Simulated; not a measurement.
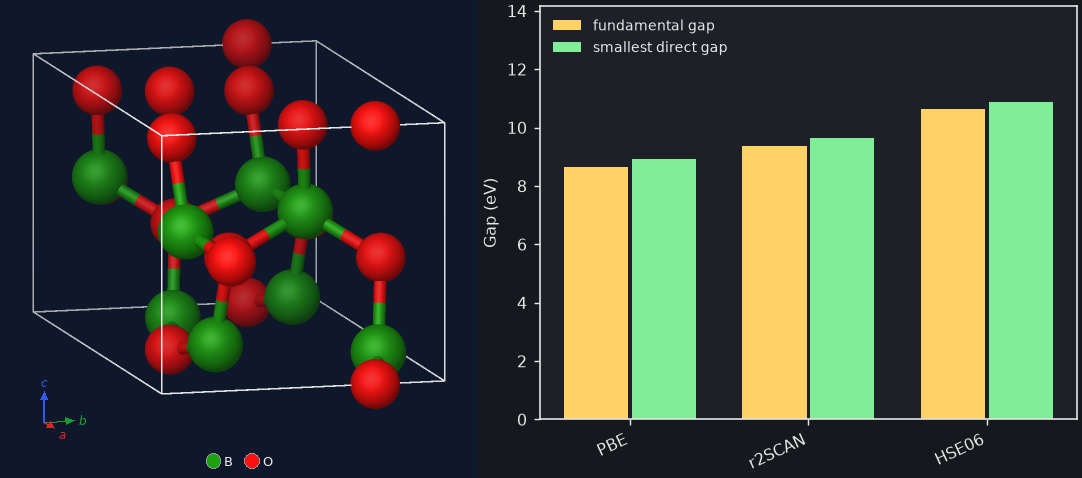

Gaps of B2O3, space group Cmc2_1, 10 atoms in the cell, at several levels of theory on one cell (plane waves and PAW; edges over the mesh and the special points).

**How does the gap depend on the level, and does its kind change?**

In rising order: PBE 8.65 eV, r2SCAN 9.36 eV and HSE06 10.63 eV. It is indirect at every level.

Timing: 3 timed runs behind this (inputs of 10 atoms) took 11 s to 6 min of wall time each, on 4 threads of AMD EPYC (Zen 3). The hosts were shared, so the times are rough. The program was a development build.
